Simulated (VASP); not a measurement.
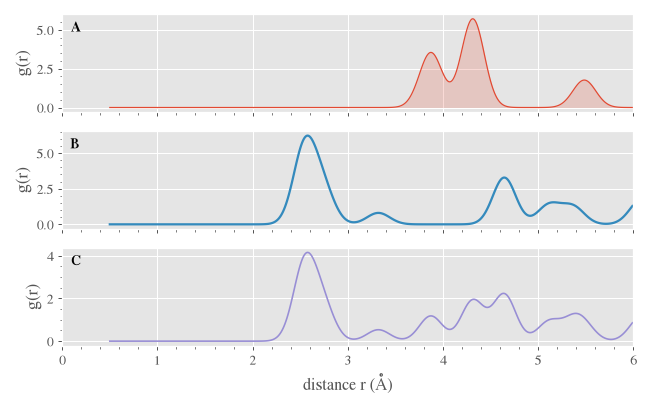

Partial pair correlation functions g(r) computed from the static structure of LaF₃, each distance broadened by a Gaussian of σ = 0.12 Å. Structure used: a cell listed in the Materials Project, as set up for an electronic-structure calculation.

```xyz
8
Lattice="3.8822 0.0000 0.0000 0.0000 3.8822 0.0000 0.0000 0.0000 6.6696" Properties=species:S:1:pos:R:3 pbc="T T T"
La    0.0000    0.0000    0.0000
F     1.9411    0.0000    1.6674
F     1.9411    1.9411    0.0000
F     0.0000    1.9411    1.6674
La    1.9411    1.9411    3.3348
F     0.0000    1.9411    5.0022
F     0.0000    0.0000    3.3348
F     1.9411    0.0000    5.0022
```

### Which pair of elements belongs to which panel?

panel A is La–La (first distance 3.88 Å); panel B is La–F (first distance 2.56 Å); panel C is F–F (first distance 2.56 Å).

### Give the first two coordination shells of each pair (distances closer than 0.12 Å counted as one shell; neighbours averaged over all atoms of the first element).

```json
{"pair": "La–La", "first shell (Å)": "3.88", "neighbours in it": "4 La per La", "second shell (Å)": "4.32", "neighbours in the second": "8"}
{"pair": "La–F", "first shell (Å)": "2.56", "neighbours in it": "8 F per La", "second shell (Å)": "2.75", "neighbours in the second": "4"}
{"pair": "F–F", "first shell (Å)": "2.56", "neighbours in it": "5.33 F per F", "second shell (Å)": "2.75", "neighbours in the second": "2.67"}
```

Time and hardware: the PBE single point behind this (4 atoms in its input) took 2.4 min (wall time) on one MPI rank of Intel Xeon Platinum 8375C (Ice Lake). The command was `mpirun -np 1 vasp_std > vasp.out`. The host was shared with other jobs.
